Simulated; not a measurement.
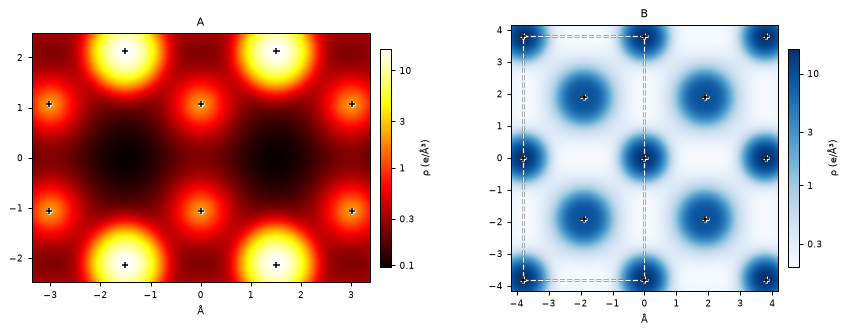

The valence pseudo-density of 2 systems, each on a plane through atoms (crosses mark nuclei in the plane).

Theory: DFT PBE, scalar-relativistic, plane waves, PAW.

System 1: VH2, the (11̄0) plane of the calculation cell. Space group Fm-3m; computed pressure about −7 GPa in this cell; the program warned that a starting moment wasn't kept; spin-polarised, but the moments vanished.

```cif
data_structure
_symmetry_space_group_name_H-M 'P 1'
_symmetry_Int_Tables_number 1
_cell_length_a 3.0201
_cell_length_b 3.0201
_cell_length_c 6.0401
_cell_angle_alpha 60.000
_cell_angle_beta 60.000
_cell_angle_gamma 60.000
_cell_volume 38.95
loop_
_atom_site_label
_atom_site_type_symbol
_atom_site_fract_x
_atom_site_fract_y
_atom_site_fract_z
_atom_site_occupancy
V1 V 0.00000 0.00000 0.00000 1
H1 H 0.25000 0.25000 0.12500 1
H2 H 0.75000 0.75000 0.37500 1
V2 V 0.00000 0.00000 0.50000 1
H3 H 0.25000 0.25000 0.62500 1
H4 H 0.75000 0.75000 0.87500 1
```

System 2: VIr3, the (010) plane of the calculation cell. Space group Pm-3m; computed pressure about 6 GPa in this cell; the program warned that a starting moment wasn't kept; spin-polarised, but the moments vanished.

Match each panel to its system.

Answer. Panel A is system 1, VH2: the plane holds V and H. V–H (1.85 Å): the density is about 0.56 e/Å³ at the midpoint. Panel B is system 2, VIr3: the plane holds V and Ir. V–Ir (2.70 Å): ρ at the midpoint is about 0.37 e/Å³.

Time and hardware: of two timed runs behind this (PBE single point; inputs of 6 to 8 atoms), the shorter took 69 s of wall time and the longer 2.9 min, on one thread of Arm Neoverse V1. Launch command: `dft run input.yaml --threads 1 --pin off --max-ram 2560MiB --backend cpu --events-out ev --progress --plain --runs-dir out`. The hosts were shared, and the program was a development build.
